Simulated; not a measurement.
The calculation's input:

```
crystal:
  lattice:
    - [4.7789786425, 0.0, 0.0]
    - [-2.3894893213, 4.1387169086, 0.0]
    - [0.0, 0.0, 4.3901561979]
  atoms:
    - { symbol: Cr, position: [0.3256194751, 0.0, 0.254044412] }
    - { symbol: Cr, position: [0.0, 0.3256194751, 0.254044412] }
    - { symbol: Cr, position: [0.6743805249, 0.6743805249, 0.254044412] }
    - { symbol: Cr, position: [0.0, 0.6743805249, 0.745955588] }
    - { symbol: Cr, position: [0.6743805249, 0.0, 0.745955588] }
    - { symbol: Cr, position: [0.3256194751, 0.3256194751, 0.745955588] }
    - { symbol: "N", position: [0.3333333333, 0.6666666667, 0.5] }
    - { symbol: "N", position: [0.6666666667, 0.3333333333, 0.5] }
    - { symbol: "N", position: [0.0, 0.0, 0.0] }
basis:
  ecutwfc: 420
kpoints:
  mp_grid: { grid: [12, 12, 8] }
hamiltonian:
  xc: pbe
scf:
  occupations: { method: gaussian, width: 0.1 }
output:
  forces: true
  stress: true
  eigenvalues: true
  write_density: true
  write_potential: true
  elf: true
  volumetric_format: npy
relax:
  adjacent_minimum: "off"
  f_tol: 0.01
  max_steps: 80
  cell: { stress_tol: 0.05 }
```

Run with:

```sh
dft run input.yaml --threads 1 --pin off --max-ram 2560MiB --backend cpu --events-out ev --progress --plain --runs-dir out
```

Below, planes, directions and counts refer to the conventional cell (a = 4.77 Å, b = 4.77 Å, c = 4.40 Å, α = 90.00°, β = 90.00°, γ = 120.00°).

The fields are those of the relaxed geometry.

Space group P-31m; a structure taken from a database or generated by program, which may or may not match a known phase; computed without spin polarisation.

The calculation used DFT PBE, scalar-relativistic, plane waves, PAW.

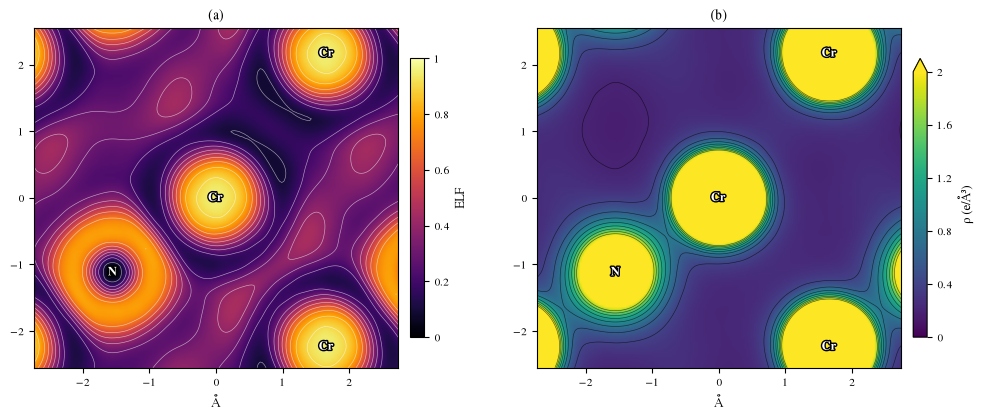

Cr₂N. (a) electron localisation function; (b) valence charge density (pseudo) on the (100) plane of the conventional cell.

In a PAW calculation such maps are meaningful between the atoms, not at the nuclei.

**Interpret the plot.**

The plane passes through Cr and N nuclei.
Cr–N (1.91 Å): ρ is about 0.79 e/Å³ halfway; the ELF peaks at about 0.80 in the valence shell of N, 0.6 Å from its nucleus, and is about 0.25 at the midpoint; no localised pair shows between them.
Between the atoms the lowest density in this plane is 0.17 e/Å³.
The features right at Cr lie inside the PAW spheres, where the map follows smoothed inner orbitals and isn't to be read closely.

**Does the calculation make it a metal, or give it a gap?**

It has no gap at the Fermi level in this calculation; for some compounds with open d or f shells that is a failure of the functional, or of the magnetic order tried, and not a property.

Run time: the PBE cell relaxation behind this (9 atoms in its input) took 3 min (wall time) on one thread of Intel Xeon at 2.7 GHz, with a peak memory of 0.76 GiB. The host was shared, and the program was a development build.
